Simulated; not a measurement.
## ScAl: geometry relaxation (part 1 of 2)

The run: geometry relaxation of ScAl (Pm-3m, 2 atoms in the cell). Method and program: DFT r2SCAN, scalar-relativistic, plane waves, PAW, no spin polarisation.

The structure derives from a Materials Project entry. It belongs to a series of runs on one base structure; here: relaxed under r2SCAN. Figures and captions count atoms from 1; the log counts them from 0 in places.

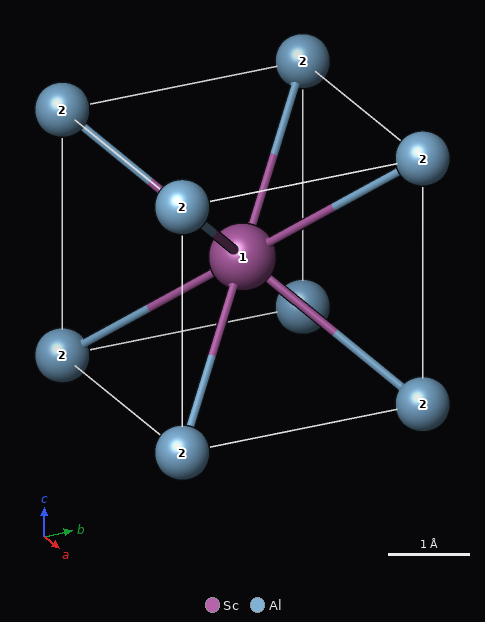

The structure as given in the input (ball-and-stick view of the cell of the calculation, seen at an oblique angle; atoms are numbered from 1 in the order of the input). Near neighbours in the crystal (not all of them lie inside the picture): Sc has 8 Al at 2.90 Å; Al has 8 Sc at 2.90 Å.

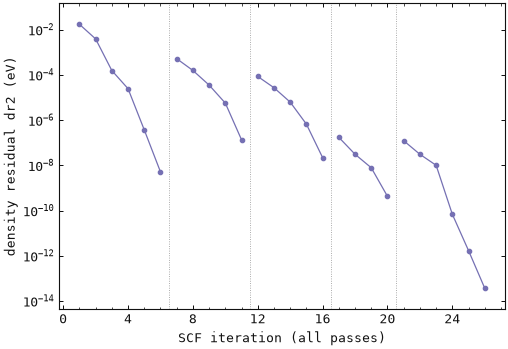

Convergence of the self-consistent field: density residual dr2 against the SCF iteration. The dotted lines part the SCF passes of the relaxation: geometry steps, rejected trials and re-solves on a re-selected basis. The 5 passes take 4 to 6 iterations each, 26 in all.

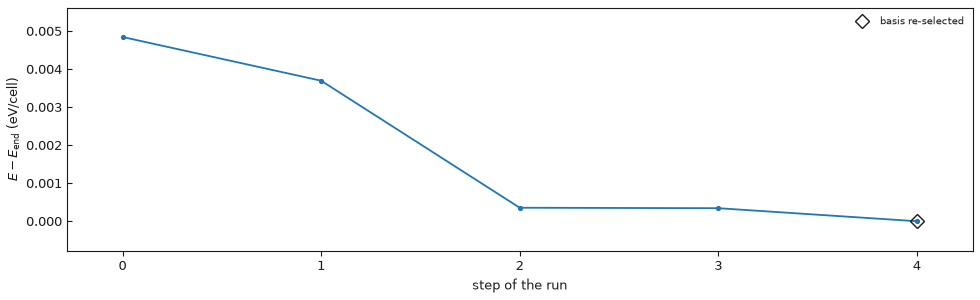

Progress of the relaxation, step by step (the first geometry is step 0 here and step 1 in the log).

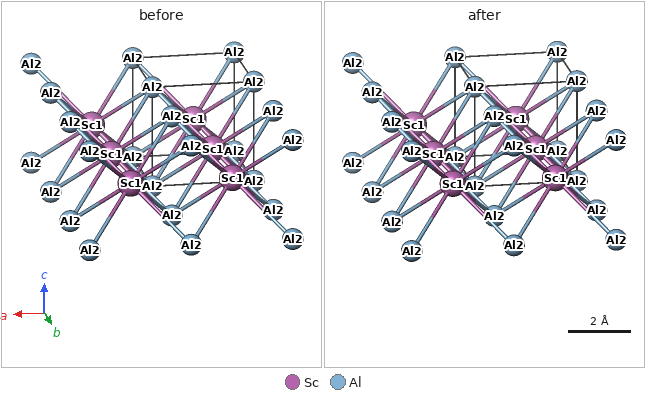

Before (left) and after (right) the relaxation, at one scale (ball-and-stick view of the cell of the calculation, repeated 2 × 3 × 1, seen at an oblique angle). Over 3 geometry steps the energy falls by 4.5 meV per cell of the calculation. All forces vanish by symmetry, so only the cell relaxes. The pressure goes from 1.87 to 0.00 GPa. The atoms keep their places relative to the cell (all moves are under 0.005 Å). Cell: a = b = c 3.348 → 3.373 Å (+0.7 %). Volume +2.2 %. Among the contacts that change: Sc1–Al2 2.899 → 2.921 Å. The space group stays Pm-3m (No. 221). A last SCF at the same geometry on a re-selected plane-wave basis shifts the energy by −0.3 meV per cell of the calculation. (Atoms are counted from 1 in the order of the input.)

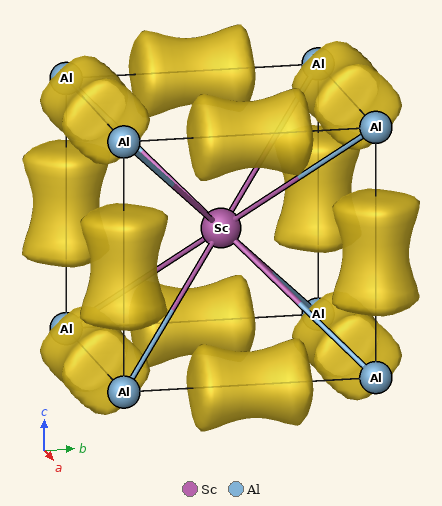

Isosurface of the ELF at 0.7 (yellow), seen slightly off an axis. Core shells and regions of very low density are left out. Sticks mark near contacts. The outline is the cell set on symmetry axes. Values along some short contacts: Sc–Al (2.92 Å): the ELF is about 0.30 at the midpoint (no shared electron pair). The plotted fields are those of the smooth pseudo-waves, so they aren't physical inside the PAW spheres.

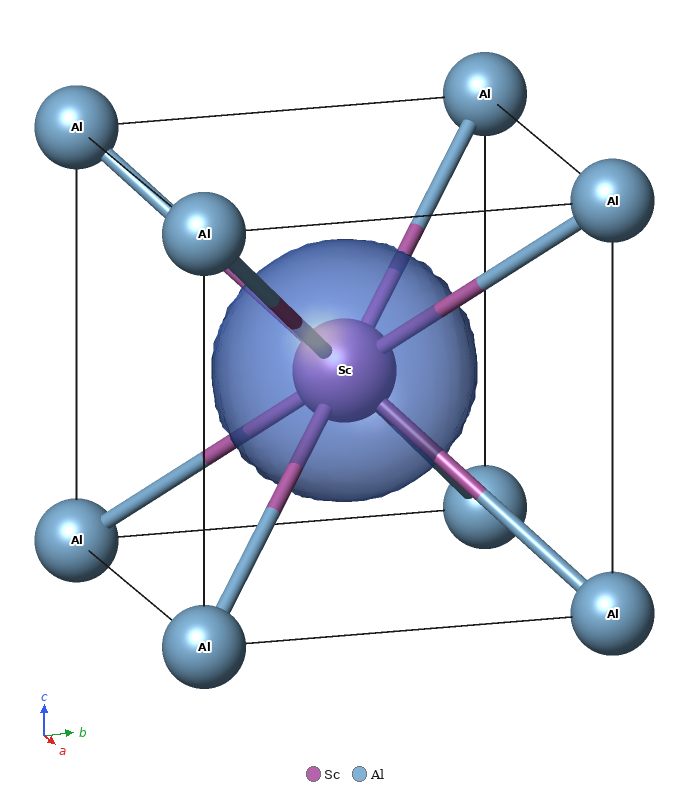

Isosurface of the valence charge density (pseudo) at 0.3 e/Å³ (blue), seen slightly off an axis. Sticks mark near contacts. The outline is the cell set on symmetry axes. At this value the density breaks into separate islands; it holds about 60 % of the electrons treated as valence (semicore included). It is pinched off along the Sc–Al (2.92 Å) contacts. On the grid the lowest density along these lines, outside the cores, is 0.16 e/Å³ (Sc–Al, 2.92 Å).

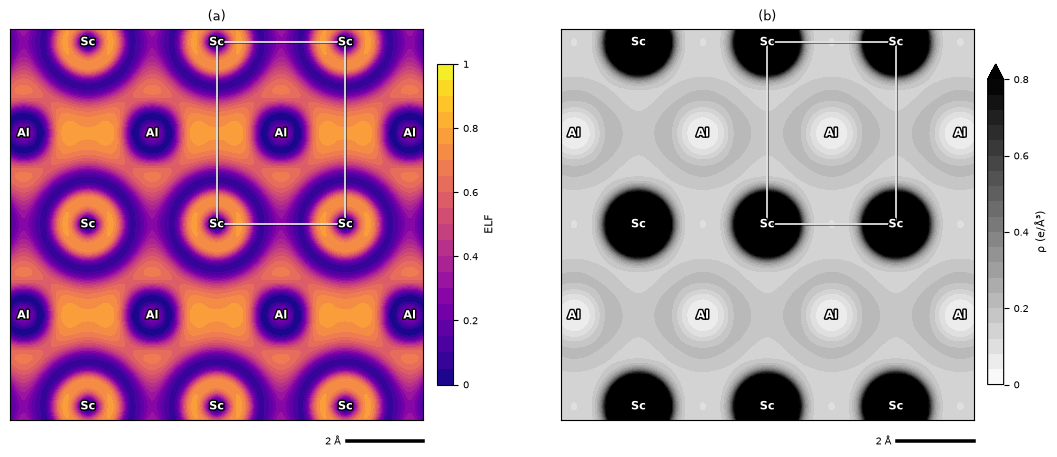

(a) electron localisation function; (b) valence pseudo-density on the (101) plane of the conventional cell. Atoms in the plane: Sc and Al. Sc–Al (2.92 Å): ρ is about 0.16 e/Å³ halfway; the ELF is about 0.30 at the midpoint; no localised pair between them. Away from the nuclei the density in this plane falls to 0.12 e/Å³ at its lowest. The strong features right at Sc lie inside the PAW spheres (semicore, d or f shells) and say nothing about bonding.

The input and output of the run follow.

Input
```yaml
crystal:
  lattice:
    - [3.3478901151, 0.0, 0.0]
    - [0.0, 3.3478901151, 0.0]
    - [0.0, 0.0, 3.3478901151]
  atoms:
    - { symbol: Sc, position: [0.5, 0.5, 0.5] }
    - { symbol: Al, position: [0.0, 0.0, 0.0] }
basis:
  ecutwfc: 500
kpoints:
  mp_grid: { grid: [12, 12, 12] }
hamiltonian:
  xc: r2scan
scf:
  occupations: { method: fermi_dirac, width: 0.15 }
output:
  forces: true
  stress: true
  eigenvalues: true
  write_density: true
  write_potential: true
  elf: true
  volumetric_format: npy
relax:
  adjacent_minimum: "off"
  f_tol: 0.001
  max_steps: 60
  cell: { stress_tol: 0.01 }
```

Run as:
```bash
dft run input.yaml --threads 1 --pin off --max-ram 3072MiB --backend cpu --events-out ev --progress --plain --runs-dir out
```

What the program printed
```
Engine: dft, x86_64-unknown-linux-gnu
Pseudopotentials: kind: paw
Pseudopotential: Sc, paw, valence charge 11, recommended cutoff 500 eV (meta_gga), Sc.paw
Pseudopotential: Al, paw, valence charge 3, recommended cutoff 500 eV (meta_gga), Al.paw
Functional definition: r2SCAN
  parameter k0 = 0.174
  parameter k1 = 0.065
  parameter a1 = 4.9479
  exchange = r2scan_x(k0 = k0, k1 = k1, a1 = a1)
  correlation = r2scan_c
Crystal: 2 atoms, lattice volume = 37.524 Å³
Basis set: ecut = 500 eV, 949 PW (Γ), exchange–correlation on 100×100×100 points (64 copies of the dense FFT grid, shifted against one another)
Bands: 11, of which v1, the nominal top of the filled ones, is band 7 counted from 1 (6 counted from 0)
Symmetry: 48 space group operations
Space group: Pm-3m (ITA 221), of the structure as read, at distance tolerance 3.3e-5 Å
k-points: 84 of 1728
Non-local potential: Sc, projectors of the file, l = 0: 3, l = 1: 2, l = 2: 3, l = 3: 1
Non-local potential: Al, projectors of the file, l = 0: 2, l = 1: 2, l = 2: 1
PAW form: soft (Blöchl's): semilocal exchange-correlation on the pseudo side does not see the compensation charge
PAW frozen core: Sc, regenerated for the run's functional (the file was generated under x = pbe(κ = 0.804, μ = 0.2195149727645171), c = pbe(β = 0.06672455060314922))
PAW frozen core: Al, regenerated for the run's functional (the file was generated under x = pbe(κ = 0.804, μ = 0.2195149727645171), c = pbe(β = 0.06672455060314922))
PAW one-centre angular grid: Sc, 590 points (default); XC on 160 Gauss nodes
PAW one-centre angular grid: Al, 302 points (default); XC on 160 Gauss nodes
Initial density: superposition of atomic densities (neutral atoms: chi_scale 0, normalization atom), corrected by the library's trained network
Initial wavefunctions: pseudopotential atomic-orbital guess
Functional: x = r2scan, c = r2scan; τ floored in thin density (d = 2e-4 eV/Å³)
SCF iter   1: F=—  HF=-2681.956146 eV  |F-HF|=—  |Δ(HF+E_count)|=         —  Δρ=7.44e-3  dr2=1.72e-2  dr2_τ=9.73e-3  ethr=1.77e-3  ⟨swp⟩=5.0  Hψ=4897  notcnv=0
preconditioner: auto → none  [metal: Δε(μ)=0.064 eV  Ē_g=5.504 eV  σ=0.150 eV  W_gap=0.11  n_scr=6 (ndim 8)  ℏωp=14.8 eV  f_vac=0.000  D(μ)=0.83/eV (n_scr^D=6)  sad-step TF]
SCF iter   2: F=—  HF=-2681.991405 eV  |F-HF|=—  |Δ(HF+E_count)|=   3.53e-2  Δρ=3.43e-3  dr2=3.88e-3  dr2_τ=1.60e-4  ethr=1.23e-4  ⟨swp⟩=2.4  Hψ=2411  notcnv=0
SCF iter   3: F=—  HF=-2681.990702 eV  |F-HF|=—  |Δ(HF+E_count)|=   7.03e-4  Δρ=6.29e-4  dr2=1.55e-4  dr2_τ=1.19e-5  ethr=2.77e-5  ⟨swp⟩=2.7  Hψ=1444  notcnv=0
SCF iter   4: F=—  HF=-2681.990726 eV  |F-HF|=—  |Δ(HF+E_count)|=   2.47e-5  Δρ=2.12e-4  dr2=2.44e-5  dr2_τ=1.35e-6  ethr=1.10e-6  ⟨swp⟩=2.1  Hψ=1483  notcnv=0
SCF iter   5: F=—  HF=-2681.990723 eV  |F-HF|=—  |Δ(HF+E_count)|=   3.82e-6  Δρ=4.03e-5  dr2=3.68e-7  dr2_τ=3.76e-8  ethr=1.74e-7  ⟨swp⟩=2.6  Hψ=1481  notcnv=0
SCF iter   6: F=-2681.990723 eV  HF=-2681.990723 eV  |F-HF|=1.93e-9  |Δ(HF+E_count)|=   3.26e-7  Δρ=5.23e-6  dr2=5.11e-9  dr2_τ=1.34e-9  ethr=7.14e-10  ⟨swp⟩=8.1  Hψ=5885  notcnv=0
SCF 1 converged in 6 iterations: F = -2681.990723 eV  dr2 = 5.11e-9
  greatest PAW one-centre occupation: 0.998 electrons in one spin orbital (limit 2), on the Sc atom at site 0 (counted from 0), in its partial waves of l = 0
relax step   1: F+E_penalty+E_count = -2681.99072289 eV  Δ(F+E_penalty+E_count) = +0.000e0 eV  max|allowed force component| = 8.441e-29 eV/Å  Δτ_max = 0.0000 Å  P = +1.873 GPa  Ω = 37.524 Å³  (6 SCF iters, dr2 threshold 1.00e-7 eV, accepted)
Crystal: 2 atoms, lattice volume = 39.063 Å³
Basis set: ecut = 500 eV, 1021 PW (Γ), exchange–correlation on 100×100×100 points (64 copies of the dense FFT grid, shifted against one another)
Initial density: handed on by an earlier stage of this run
Initial wavefunctions: those handed on with the density
iter 1 solved again at ethr=3.80e-6 eV; its pass at ethr=3.10e-3 eV (dr2=5.32e-4 eV) is discarded
SCF iter   1: F=—  HF=-2681.971441 eV  |F-HF|=—  |Δ(HF+E_count)|=         —  Δρ=9.71e-4  dr2=5.18e-4  dr2_τ=1.11e-2  ethr=3.80e-6  ⟨swp⟩=1.8  Hψ=6452  notcnv=0
preconditioner: auto → none  [metal: Δε(μ)=0.078 eV  Ē_g=5.291 eV  σ=0.150 eV  W_gap=0.13  n_scr=6 (ndim 8)  ℏωp=14.6 eV  f_vac=0.000  D(μ)=0.90/eV (n_scr^D=6)]
SCF iter   2: F=—  HF=-2681.991883 eV  |F-HF|=—  |Δ(HF+E_count)|=   2.04e-2  Δρ=5.85e-4  dr2=1.56e-4  dr2_τ=2.82e-6  ethr=3.70e-6  ⟨swp⟩=2.0  Hψ=1601  notcnv=0
SCF iter   3: F=—  HF=-2681.991874 eV  |F-HF|=—  |Δ(HF+E_count)|=   8.96e-6  Δρ=3.12e-4  dr2=3.52e-5  dr2_τ=2.14e-6  ethr=1.11e-6  ⟨swp⟩=2.1  Hψ=1133  notcnv=0
SCF iter   4: F=—  HF=-2681.991875 eV  |F-HF|=—  |Δ(HF+E_count)|=   9.11e-7  Δρ=1.26e-4  dr2=5.61e-6  dr2_τ=9.32e-7  ethr=2.51e-7  ⟨swp⟩=2.0  Hψ=1454  notcnv=0
SCF iter   5: F=-2681.991873 eV  HF=-2681.991873 eV  |F-HF|=6.08e-8  |Δ(HF+E_count)|=   1.92e-6  Δρ=2.07e-5  dr2=1.34e-7  dr2_τ=5.09e-9  ethr=1.43e-9  ⟨swp⟩=5.3  Hψ=5563  notcnv=0
SCF 2 converged in 5 iterations: F = -2681.991873 eV  dr2 = 1.34e-7
```

Timing: a run of the r2SCAN cell relaxation behind this (2 atoms in its input) needed 28 s on one thread of Intel Xeon at 2.7 GHz, with a peak memory of 0.45 GiB. The host was shared, and the program was a development build.
